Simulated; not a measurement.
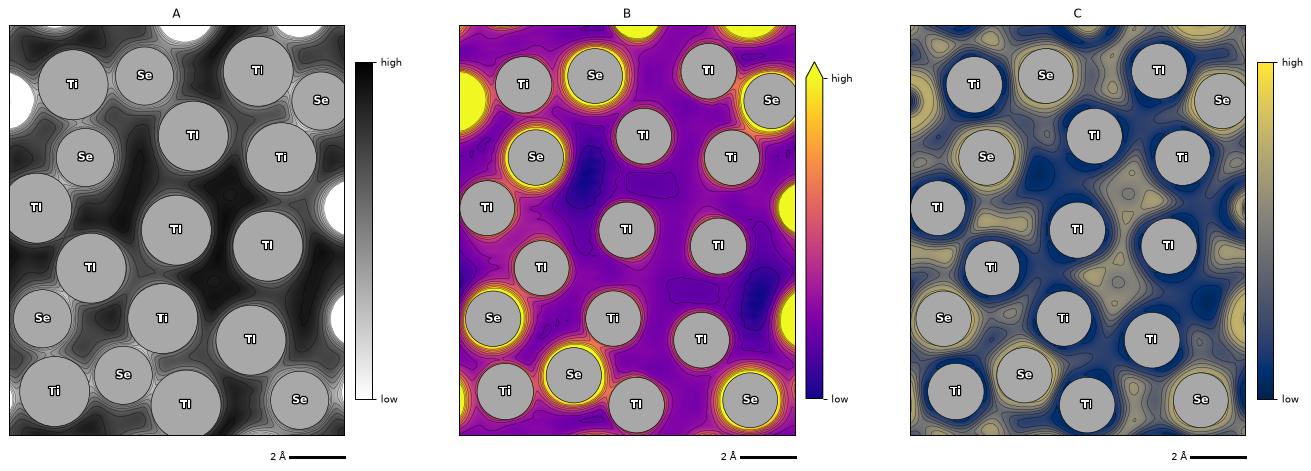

Ti$_{2}$Se: 3 fields on the (001) plane of the conventional cell, with unlabelled colour scales. Grey discs cover the atomic cores.

Space group Pnnm; a cell that goes back to a database of computed crystals (as listed there, or changed since), not necessarily the ambient phase; started from the database_58 prototype, which need not be the ambient phase; computed without spin polarisation.

Level of theory: DFT PBE, scalar-relativistic, plane waves, PAW.

```cif
data_structure
_symmetry_space_group_name_H-M 'P 1'
_symmetry_Int_Tables_number 1
_cell_length_a 11.7587
_cell_length_b 14.5599
_cell_length_c 3.4461
_cell_angle_alpha 90.000
_cell_angle_beta 90.000
_cell_angle_gamma 90.000
_cell_volume 589.98
loop_
_atom_site_label
_atom_site_type_symbol
_atom_site_fract_x
_atom_site_fract_y
_atom_site_fract_z
_atom_site_occupancy
Ti1 Ti 0.35528 0.52042 0.50000 1
Ti2 Ti 0.88595 0.42609 0.00000 1
Ti3 Ti 0.91410 0.57650 0.50000 1
Ti4 Ti 0.97092 0.10857 0.50000 1
Ti5 Ti 0.61405 0.92609 0.50000 1
Ti6 Ti 0.64472 0.47958 0.50000 1
Ti7 Ti 0.47092 0.39143 0.00000 1
Ti8 Ti 0.38595 0.07391 0.50000 1
Ti9 Ti 0.18750 0.79472 0.00000 1
Ti10 Ti 0.09114 0.26039 0.00000 1
Ti11 Ti 0.81250 0.20528 0.00000 1
Ti12 Ti 0.08590 0.42350 0.50000 1
Ti13 Ti 0.85528 0.97958 0.00000 1
Ti14 Ti 0.52908 0.60857 0.00000 1
Ti15 Ti 0.02908 0.89143 0.50000 1
Ti16 Ti 0.41410 0.92350 0.00000 1
Ti17 Ti 0.59114 0.23961 0.50000 1
Ti18 Ti 0.58590 0.07650 0.00000 1
Ti19 Ti 0.11405 0.57391 0.00000 1
Ti20 Ti 0.14472 0.02042 0.00000 1
Ti21 Ti 0.31250 0.29472 0.50000 1
Ti22 Ti 0.40886 0.76039 0.50000 1
Ti23 Ti 0.90886 0.73961 0.00000 1
Ti24 Ti 0.68750 0.70528 0.50000 1
Se1 Se 0.31233 0.65002 0.00000 1
Se2 Se 0.18767 0.15002 0.50000 1
Se3 Se 0.56758 0.79426 0.00000 1
Se4 Se 0.93242 0.29426 0.50000 1
Se5 Se 0.74506 0.08623 0.50000 1
Se6 Se 0.68767 0.34998 0.00000 1
Se7 Se 0.43242 0.20574 0.00000 1
Se8 Se 0.24506 0.41377 0.00000 1
Se9 Se 0.06758 0.70574 0.50000 1
Se10 Se 0.81233 0.84998 0.50000 1
Se11 Se 0.75494 0.58623 0.00000 1
Se12 Se 0.25494 0.91377 0.50000 1
```

Q: Match the panels to the quantities (electron localisation function, electrostatic potential energy of an electron and valence pseudo-density).

A: Panel A: electrostatic potential energy of an electron (low next to the atoms, rising into the space between them). Panel B: valence pseudo-density. Panel C: electron localisation function. From the grid: Ti–Se (2.57 Å): ρ at the midpoint is about 0.36 e/Å³, with its minimum of 0.32 e/Å³ about 1.2 Å from Ti; the ELF is about 0.35 at the midpoint. Ti–Se (2.61 Å): the density is about 0.32 e/Å³ at the midpoint, with its minimum of 0.29 e/Å³ about 1.2 Å from Ti; the ELF is about 0.30 at the midpoint.

The PBE cell relaxation behind this (36 atoms in its input) took 23 min on 8 threads of Arm Neoverse V1, with a peak memory of 12 GiB. Launch command: `dft run input.yaml --threads 8 --pin off --max-ram 20480MiB --backend cpu --events-out ev --progress --plain --runs-dir out`. The host was shared with other jobs. The program was a development build.
